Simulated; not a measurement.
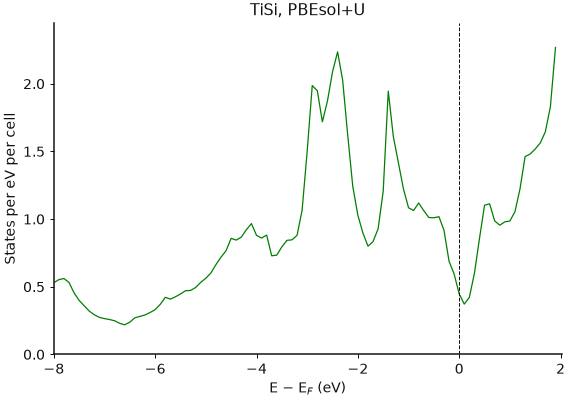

Density of states. Energies are counted from the Fermi level.

Input of the run:

```yaml
crystal:
  lattice:
    - [1.816178, -2.117624, 0.0]
    - [1.816178, 2.117624, 0.0]
    - [0.0, 0.0, 3.803934]
  atoms:
    - { symbol: Ti, position: [0.5, 0.5, 0.0] }
    - { symbol: Si, position: [0.0, 0.0, 0.5] }
kpoints:
  mp_grid: { grid: [10, 10, 7] }
scf:
  occupations: { method: fermi_dirac, width: 0.05 }
hamiltonian:
  xc: pbesol
  pseudopotentials: { kind: all_electron, lapw: { basis_error: 0.001 } }
  hubbard:
    sites: [{ species: Ti, l: d, u_eff: 6 }]
    double_counting: fll
    projectors: ortho-atomic
output:
  forces: true
  stress: true
  eigenvalues: true
  dos: { projected: false, de: 0.1, e_range: [-20, 6] }
```

System: TiSi, space group Cmmm, 2 atoms in the primitive cell.

PBEsol, Ti d U = 6 eV, all-electron LAPW, no spin polarisation, no spin-orbit coupling, 10×10×7 k mesh in the self-consistent step, Fermi-Dirac smearing of 0.05 eV.

### What is the density of states at the Fermi level?

It is a metal. The density of states is about 0.47 per eV and cell at the Fermi level (mean within 0.1 eV) and changes fast nearby: within 0.3 eV it runs from 0.37 to 0.92 per eV and cell.

The density of states comes from the program's own step for it, whose mesh and broadening can differ from those of the self-consistent step. U is the effective U less J, on atomic orbitals that reach past the spheres. The cell is at 9 GPa in this functional. The cell comes from a database of computed structures, and whether it is the stable form of this composition wasn't checked.

Timing: the run behind this (2 atoms in its input) took 24 s of wall time on one thread of Arm Neoverse V1, with a peak memory of 0.41 GiB. Command: `dft run input.yaml --threads 1 --pin off --max-ram 3072MiB --backend cpu --events-out ev --progress --plain --runs-dir out`. The host was shared, so the time is rough. The program was a development build.
